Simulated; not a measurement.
A series of calculations on Ga

## 1. Relaxation

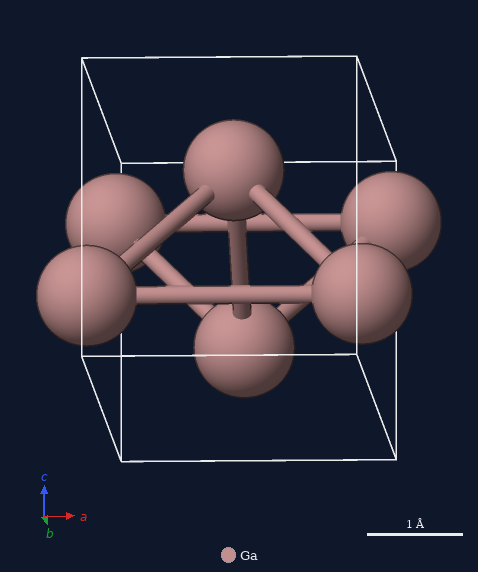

Starting structure of crystalline Ga (set up in Cmcm). Style: ball-and-stick. Shown: the conventional cell (2 times the calculation's cell), from a free direction. Lengths and directions refer to the drawn axes.

Theory: DFT PBE, scalar-relativistic, plane waves, PAW.

Input file:
```yaml
crystal:
  lattice:
    - [1.45, -4.065, 0.0]
    - [1.45, 4.065, 0.0]
    - [0.0, 0.0, 3.17]
  atoms:
    - { symbol: Ga, position: [0.867, 0.133, 0.25] }
    - { symbol: Ga, position: [0.133, 0.867, 0.75] }
basis:
  ecutwfc: 420
kpoints:
  mp_grid: { grid: [16, 16, 14] }
hamiltonian:
  xc: pbe
scf:
  occupations: { method: gaussian, width: 0.1 }
output:
  forces: true
  stress: true
  eigenvalues: true
relax:
  adjacent_minimum: "off"
  f_tol: 0.005
  max_steps: 80
  cell: { stress_tol: 0.05 }
```

**Predict the outcome.**

After 6 accepted moves (7 points after the start) the energy has fallen by 14.7 meV per atom. Largest force component: 0.2 eV/Å at the start, 0.00079 eV/Å at the end. Pressure: 1.65 GPa at the start and 0.01 GPa at the end. At 1 point the geometry stayed and the basis and grid were re-selected for the new cell (energy shift of 0.1 meV per atom at most each time). The largest moves relative to the cell, 0.008 Å, are those of Ga1 and Ga2. Ga2 goes along −b. The drawn cell changes as follows: a 2.900 → 2.803 Å (−3.3 %), b 8.130 → 8.075 Å (−0.7 %), c 3.170 → 3.383 Å (+6.7 %); the volume changes by +2.5 %. Some distances before and after: Ga1–Ga1 2.900 → 2.803 Å, Ga1–Ga2 2.681 → 2.747 Å, Ga1–Ga2 (another image) 2.869 → 2.887 Å. The space group stays Cmcm (No. 63). The run took of the order of 3 core-minutes on a shared host.

The end point in the same view:

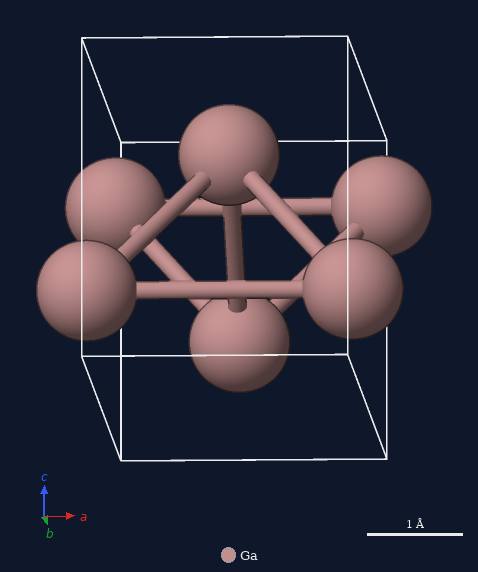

## 2. Relaxation

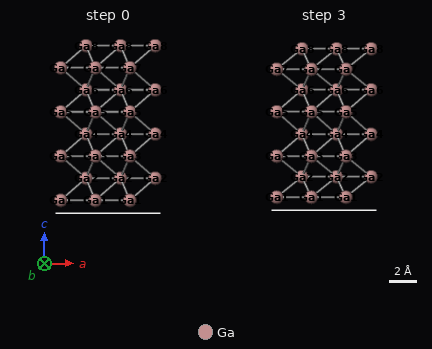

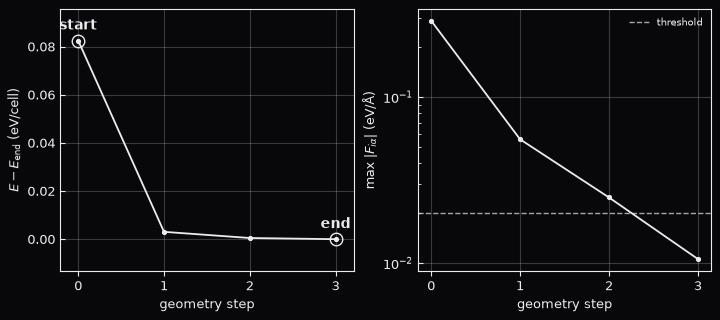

First and last geometry of a relaxation of a slab of composition Ga (cut from the Cmcm phase), with the history of the run. The picture is a ball-and-stick view of the 3 × 1 repeat of the cell, outlined in the plane, without the vacuum, seen along the b axis.

Case: (0 0 1) slab, atoms relaxed. The slab is the (0 0 1) face of Ga.

All numbers below come from DFT PBE, scalar-relativistic, plane waves, PAW. (plane-wave cutoff 420 eV; k-point mesh 13 × 9 × 1; occupations gaussian; smearing width 0.1 eV; no spin polarisation; dipole correction; atoms relaxed in a fixed cell; force threshold 0.02 eV/Å; at most 60 steps)

> Read the history and describe the run.

It converged. The energy falls by 82.5 meV per cell of the calculation in 3 geometry steps. Largest force component: 0.29 eV/Å at the start, 0.011 eV/Å at the end. The largest moves relative to the layer's centre, 0.24 Å, are those of Ga1 and Ga8. Ga8 goes along the normal (−c). The cell stays as it was. Some distances before and after: Ga1–Ga2 2.747 → 2.667 Å, Ga1–Ga2 (another image) 2.887 → 2.810 Å, Ga2–Ga3 2.747 → 2.689 Å, Ga4–Ga5 2.747 → 2.775 Å. Among the angles between lasting bonds that change: Ga2–Ga1–Ga2 98.7° → 102.5°, Ga2–Ga1–Ga2 98.7° → 102.4°.

## 3. A change

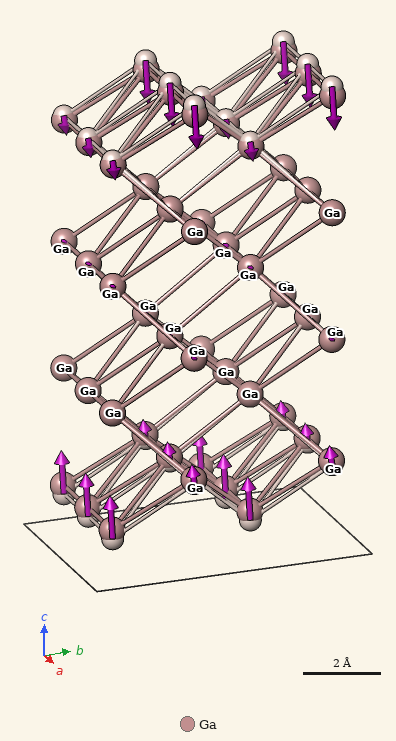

A (0 0 1) slab of Ga as cut from the relaxed bulk, drawn pale, and a changed version of it, drawn solid. The purple arrows show how the atoms are displaced, magnified 5 times. The picture is a ball-and-stick view of the 3 × 2 repeat of the cell, outlined in the plane, without the vacuum, seen slightly off an axis.

All numbers below come from an electronic-structure code, DFT PBE, scalar-relativistic, plane waves, PAW. Settings: plane-wave cutoff 420 eV; occupations gaussian; smearing width 0.1 eV; no spin polarisation. The k-mesh is chosen for each cell (13×9×10, 13×9×1).

> What was done to the structure, and with what result?

The atoms of the slab are relaxed at the bulk's in-plane cell. The surface energy (mean of the two faces) falls from 0.51 to 0.45 J/m². The top spacing, between the Ga and Ga planes, goes from 1.69 to 1.56 Å (−7.8 %), the bottom one (Ga to Ga) from 1.69 to 1.56 Å (−7.8 %). The lattice vectors keep their values. The largest moves relative to the layer's centre, 0.24 Å, are those of Ga atoms. Among the bonded contacts that change: Ga–Ga 2.747 → 2.667 to 2.775 Å, Ga–Ga 2.887 → 2.810 to 2.905 Å.
